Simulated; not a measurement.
System: RbLuSe₂, space group R-3m (No. 166), 4 atoms in the primitive cell, relaxed with r2SCAN; a = 4.141 Å, c = 23.792 Å (hexagonal axes). Run without spin-orbit coupling: PBE, built-in PAW set, 8×8×8 k mesh, 420 eV cutoff, Fermi-Dirac smearing of 0.02 eV. Run with it: PBE, built-in PAW set, 8×8×8 k mesh, 420 eV cutoff, fixed occupations. Neither carries moments.

Without spin-orbit coupling the direct gaps are 2.60 eV at Γ and 2.86 eV at F.

### What does spin-orbit coupling change near the gap?

Without it a twofold level lies 0.354 eV above a single one. The coupling mixes them into three pairs, the lower two 0.198 and 0.634 eV under the top one. The vertical gap goes from 2.60 to 2.44 eV at Γ and from 2.86 to 2.72 eV at F. The smallest gap over all k points computed narrows from 1.95 eV (valence top at Γ, conduction bottom at F) to 1.79 eV.

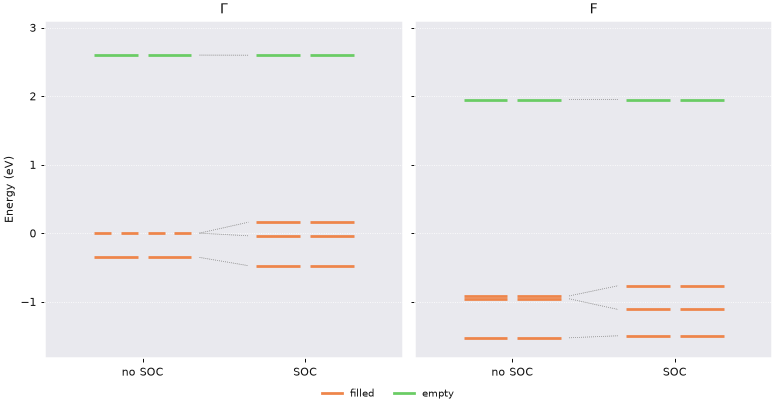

Levels at Γ and F, each bar one state with spin counted. Zero is the valence top without spin-orbit coupling, and the two sets are aligned on the mean of the six top valence states at Γ. The names follow the standardised cell of this lattice; in reduced coordinates of the cell that was run, F is (0.5, 0, 0.5).

LDA, GGA and most meta-GGA functionals understate gaps. Semilocal functionals put the filled 4f levels of Lu too high.

Time and hardware: of two timed runs behind this (inputs of 4 atoms), the shorter took 8.5 s of wall time and the longer 64 s, on 2 to 4 threads of Arm Neoverse V1 or Intel Xeon Platinum 8488C (Sapphire Rapids). Of these: PBE single point, 8.5 s on 4 threads. The hosts were shared with other jobs. The program was a development build.
